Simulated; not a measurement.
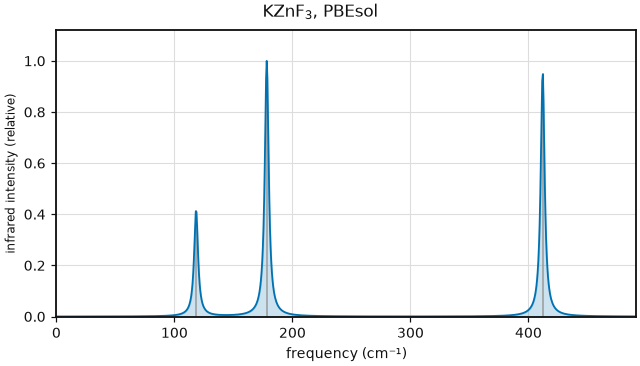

Caption: Infrared spectrum of the zone-centre phonons for KZnF₃, space group Pm-3m (No. 221). Lines are broadened by Lorentzians of 4 cm⁻¹ full width; the spectrum is scaled to its strongest line. These are zero-field (TO) frequencies; inactive modes don't show.

The strongest infrared line is at 178.2 cm⁻¹, followed by 412.0 (95 % of it) and 118.3 (42 % of it).

Computed with an electronic-structure code: perturbation theory at the zone centre of a relaxed insulator, optical modes (intensities summed over a level), dielectric tensors and Born charges, a negative frequency is imaginary, spin-unpolarised plane waves. Level: PBEsol.

```csv
setting,value
periodic directions,3
potentials,PAW
wave cutoff,420 eV
k mesh,6×6×6
```

The given structure:
```
K Zn F
1.0
     4.05267    0.00000    0.00000
     0.00000    4.05267    0.00000
     0.00000    0.00000    4.05267
K Zn F
1 1 3
Direct
  0.00000 0.00000 0.00000
  0.50000 0.50000 0.50000
  0.00000 0.50000 0.50000
  0.50000 0.00000 0.50000
  0.50000 0.50000 0.00000
```

The PBEsol phonon run behind this took 34 s on 2 threads of AMD EPYC 7R13 (Zen 3), with a peak memory of 1 GiB. Launch command: `dft run input.yaml --threads 2 --pin off --max-ram 20275MiB --backend cpu --events-out ev --progress --plain --runs-dir out`. The host was shared with other jobs. The program was a development build.
